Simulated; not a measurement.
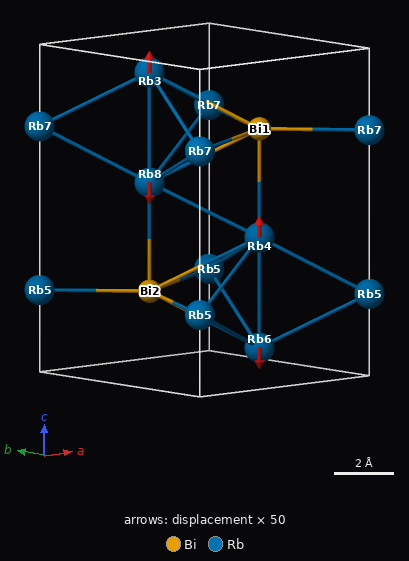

This is a relaxation of a crystal of Rb3Bi (set up in P6_3/mmc). The starting structure is drawn; red arrows show the displacements (the part carried along by the change of the cell is left out), magnified 50 times.

A ball-and-stick model of the cell of the calculation, seen from a free direction.

The calculation used an electronic-structure code, DFT PBE, scalar-relativistic, plane waves, PAW.

The input:
```yaml
crystal:
  lattice:
    - [6.4821376022, 0.0, 0.0]
    - [-3.2410688012, 5.6136958344, 0.0]
    - [0.0, 0.0, 11.4785782182]
  atoms:
    - { symbol: Bi, position: [0.6666666667, 0.3333333333, 0.75] }
    - { symbol: Bi, position: [0.3333333333, 0.6666666667, 0.25] }
    - { symbol: Rb, position: [0.3333333333, 0.6666666667, 0.91841525] }
    - { symbol: Rb, position: [0.6666666667, 0.3333333333, 0.41841525] }
    - { symbol: Rb, position: [0.0, 0.0, 0.25] }
    - { symbol: Rb, position: [0.6666666667, 0.3333333333, 0.08158475] }
    - { symbol: Rb, position: [0.0, 0.0, 0.75] }
    - { symbol: Rb, position: [0.3333333333, 0.6666666667, 0.58158475] }
basis:
  ecutwfc: 420
kpoints:
  mp_grid: { grid: [6, 6, 4] }
hamiltonian:
  xc: pbe
scf:
  occupations: { method: gaussian, width: 0.1 }
output:
  forces: true
  stress: true
  eigenvalues: true
relax:
  adjacent_minimum: "off"
  f_tol: 0.005
  max_steps: 80
  cell: { stress_tol: 0.05 }
```

Run as
```bash
dft run input.yaml --threads 4 --pin off --max-ram 10240MiB --backend cpu --events-out ev --progress --plain --runs-dir out
```

Which element moves most?

Answer. Rubidium: up to 0.015 Å, against 0.000 Å for bismuth.

Describe the change and its energy.

Answer. After 2 accepted moves (3 points after the start) the energy has fallen by 1.2 meV per atom. The largest force component goes from 0.017 to 0.0022 eV/Å. Pressure: 0.26 GPa at the start and 0.01 GPa at the end. At 1 point the geometry stayed and the basis and grid were re-selected for the new cell (energy shift of less than 0.05 meV per atom at most each time). The largest moves relative to the cell, 0.015 Å, are those of Rb3, Rb4, Rb6 and Rb8. Rb4 goes along +c. Bi stays in place. The volume changes by +2.8 %, with a = b 6.482 → 6.538 Å (+0.9 %), c 11.479 → 11.594 Å (+1.0 %). Some distances before and after: Rb3–Rb8 3.866 → 3.936 Å, Rb3–Rb7 4.212 → 4.257 Å, Bi1–Rb3 4.212 → 4.257 Å, Bi1–Rb7 3.742 → 3.775 Å. The space group stays P6_3/mmc (No. 194). Cost: 47 s on 4 threads of Intel(R) Xeon(R) Processor @ 2.70GHz (shared host), peak memory 1.1 GiB.
